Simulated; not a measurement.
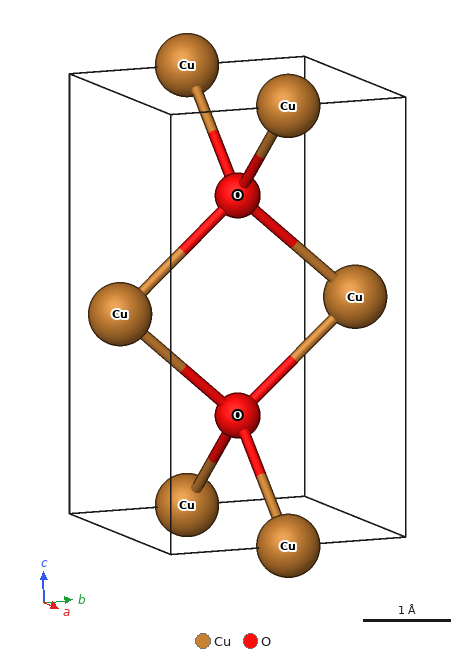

View slightly off an axis, drawn as a ball-and-stick model. The simulation cell is outlined; an atom on or near a face, edge or corner is repeated at each equivalent position.

```xyz
4
Lattice="2.0814 -2.0824 0.1630 2.0814 2.0824 0.1630 -0.4035 0.0000 5.1353" Properties=species:S:1:pos:R:3 pbc="T T T"
Cu    1.0407    1.0412    0.0815
Cu    0.8389   -1.0412    2.6491
O     1.9805   -0.0003    1.4468
O     1.7788    0.0003    4.0144
```

Computational set-up: DFT PBE, scalar-relativistic, plane waves, PAW, a cutoff energy of 420 eV, 14×14×8 k-mesh, Gaussian smearing of 0.1 eV, no spin polarisation.

How charged are the atoms, by the Bader scheme?

Answer. Cu +0.97 e; O -0.97 e.

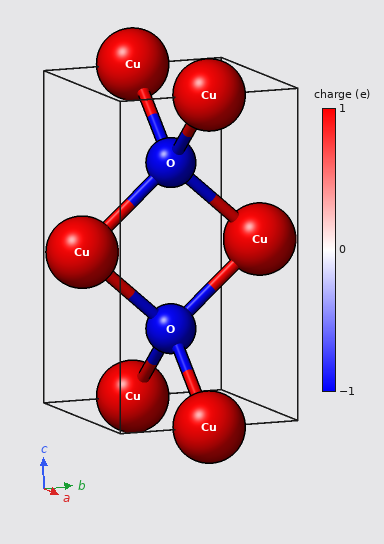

The atoms coloured by those charges.

The structure comes from a structure as deposited in the Crystallography Open Database. Earlier steps of the study may have refined or changed the cell and positions. It was run through an electronic-structure code as a DFT input.

Timing: a run of the PBE single point behind this (4 atoms in its input) took 82 s of wall time on one thread of Intel Xeon 6975P-C (Granite Rapids). Command: `dft run input.yaml --threads 1 --pin off --max-ram 2560MiB --backend cpu --events-out ev --progress --plain --runs-dir out`. The host was shared with other jobs. The program was a development build.
